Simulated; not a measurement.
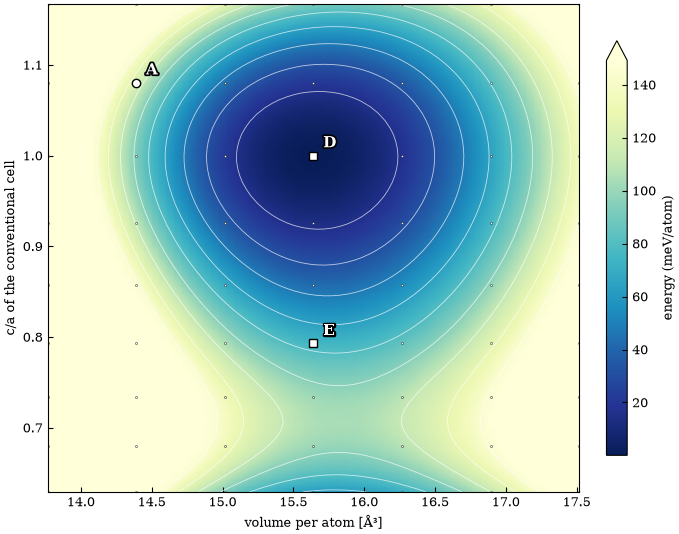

Pt (Fm-3m, No. 225; 1 atom in the cell). 
- The energy is mapped over volume and the cell's shape.
- First axis: volume per atom. Second axis: c/a of the conventional cell.
- Nothing is relaxed (symmetry fixes all fractional coordinates).
- The scan uses a 7 × 9 grid.
- Points are written as (first, second).
- All energies are given in meV/atom relative to the lowest grid point.
- These are results of DFT PBE, scalar-relativistic, plane waves, PAW, not measurements. Settings: cutoff 420 eV, k-mesh 22×22×22, gaussian smearing 0.15 eV, no spin polarisation.

Drawn: a smooth colour map with a few white contour lines, dots at the grid points, one colour for all values above the top of the scale, lettered points. Between grid points the surface is interpolated.

Which space group has the cell at each letter?

Answer. A: I4/mmm; D: Fm-3m; E: I4/mmm.

Rank the lettered points by energy, lowest first.

Answer. D (0 meV/atom), E (75 meV/atom), A (120 meV/atom).

PAW datasets: the set soft_1.

The run behind this took 18 min of wall time on one thread of Arm Neoverse N1. Launch command: `dft run input.yaml --threads 1 --pin off --max-ram 2048MiB --backend cpu --events-out ev --progress --plain --runs-dir out`. The host was shared, so the time is rough. The program was a development build.
